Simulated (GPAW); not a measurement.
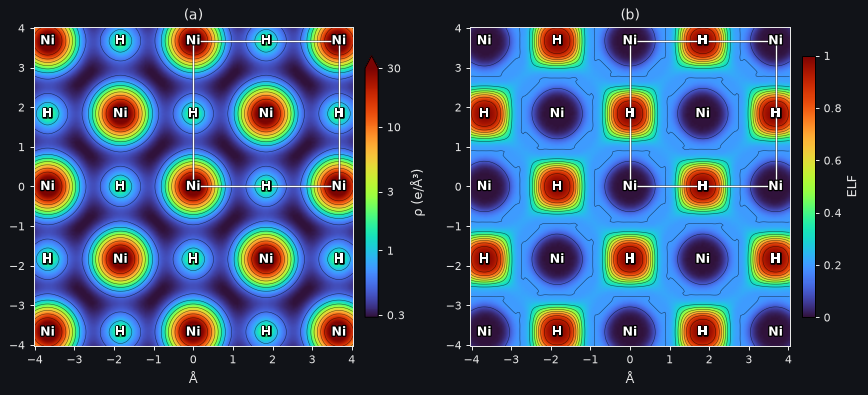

Figure. NiH. (a) valence electron density; (b) ELF on the (010) plane of the conventional cell.

Space group Fm-3m; a structure from a database of computed crystals, not necessarily the ambient phase; computed pressure about 11 GPa in this cell; spin-polarised.

Computed with GPAW 26.7.0, GPAW Kohn-Sham DFT of a periodic cell, PBE, GPAW PAW data sets (gpaw-data 1.2.1).

Core electrons are frozen (PAW), and the valence fields are smoothed inside the atomic spheres.

```
Ni H
1.0
     3.67734    0.00000    0.00000
     0.00000    3.67734    0.00000
     0.00000    0.00000    3.67734
Ni H
4 4
Direct
  0.00000 0.00000 0.00000
  0.50000 0.50000 0.00000
  0.50000 0.00000 0.50000
  0.00000 0.50000 0.50000
  0.50000 0.00000 0.00000
  0.00000 0.50000 0.00000
  0.00000 0.00000 0.50000
  0.50000 0.50000 0.50000
```

> What does the map show?

The section cuts through Ni and H sites. Ni–H (1.84 Å): ρ is about 0.58 e/Å³ halfway; the ELF climbs to about 0.95 towards the hydrogen. Between the atoms the lowest density in this plane is 0.29 e/Å³.

Timing: the PBE single point behind this (2 atoms in its input) needed 27 s of wall time on one thread of Arm Neoverse V1. The host was shared with other jobs.
